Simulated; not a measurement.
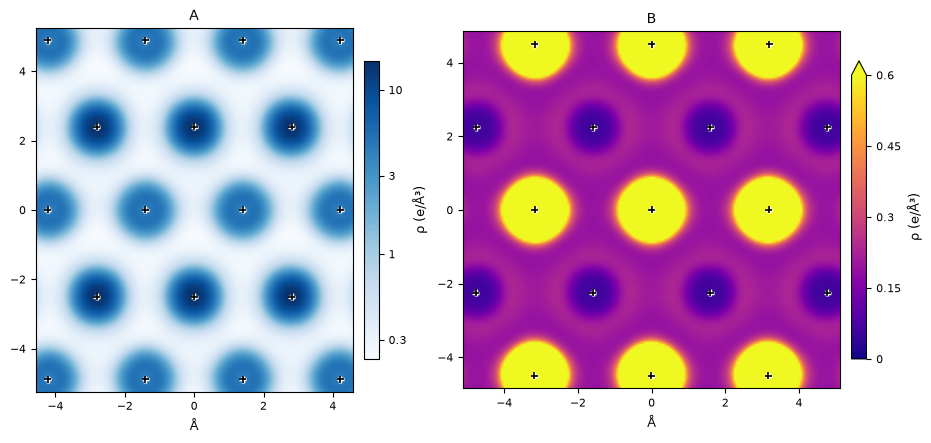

The valence charge density (pseudo) of 2 systems, each on a plane through atoms (crosses mark nuclei in the plane).

These are results of an electronic-structure code, DFT r2SCAN, scalar-relativistic, plane waves, PAW, not measurements.

System 1: NbRh, the (100) plane of the conventional cell. Space group Pmma; computed without spin polarisation.

```
CELL_PARAMETERS angstrom
4.57201 0.00000 0.00000
0.00000 2.81310 0.00000
0.00000 0.00000 4.89067
ATOMIC_POSITIONS crystal
Nb 0.25000 0.00000 0.19931
Nb 0.75000 0.00000 0.80069
Rh 0.25000 0.50000 0.68855
Rh 0.75000 0.50000 0.31145
```

System 2: TiAl, the (101̄) plane of the standardised cell. Space group Cmmm; a structure from a database of computed crystals, not necessarily the ambient phase; changed on purpose from its base cell (strain +0.0025 x Voigt [0, 0, 0, 0, 0, 1], atoms carried along); computed without spin polarisation.

### Which map belongs to which system?

Panel A is system 1, NbRh: the plane holds Nb and Rh. Rh–Rh (2.81 Å): ρ at the midpoint is about 0.32 e/Å³. Panel B is system 2, TiAl: the plane holds Ti and Al. Ti–Al (2.75 Å): the density is about 0.2 e/Å³ at the midpoint.

Wall times: r2SCAN single point (2 atoms), 33 s on one thread of Arm Neoverse V2; r2SCAN cell relaxation (4 atoms), 5.7 min on one thread of Arm Neoverse V1. The times give a sense of scale, and aren't a controlled comparison. The hosts were shared, so the times are rough. The program was a development build.
